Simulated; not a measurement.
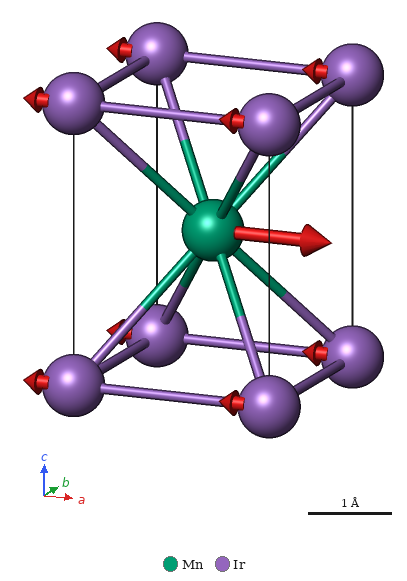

Normal modes of crystalline MnIr at 0.98 times its rest volume, at the zone centre. The optical levels lie at 179 (×2), 188 cm⁻¹. One mode is drawn. The red arrows are the displacements of the atoms (eigenvector over the root of the mass), of arbitrary overall length and sign. The picture is a ball-and-stick view of the cell of the calculation, seen slightly off an axis.

All numbers below come from an electronic-structure code, DFT LDA, scalar-relativistic, plane waves, PAW. Set-up: plane-wave cutoff 420 eV; k-point mesh 16 × 16 × 12; occupations fermi dirac; smearing width 0.15 eV; no spin polarisation.

The frequencies depend somewhat on the k-mesh and the smearing.

Question: To which level does it belong?

Answer: The level at 179 cm⁻¹. This is the E_u mode (doubly degenerate; one member of the set is drawn), the lowest optical level, infrared-active by symmetry. The Mn sublattice moves against the Ir sublattice, along a; the kinetic energy is shared as Mn 78 %, Ir 22 %. In this calculation the crystal has no gap, so free carriers would screen its infrared response.

Limits of the set-up: an element that often carries a moment was run without spin polarisation.

Time and hardware: the LDA phonon run behind this took 2.3 min on one thread of AMD EPYC (Zen 3), with a peak memory of 1.1 GiB. Launch command: `dft run input.yaml --threads 1 --pin off --max-ram 3072MiB --backend cpu --events-out ev --progress --plain --runs-dir out`. The host was shared, and the program was a development build.
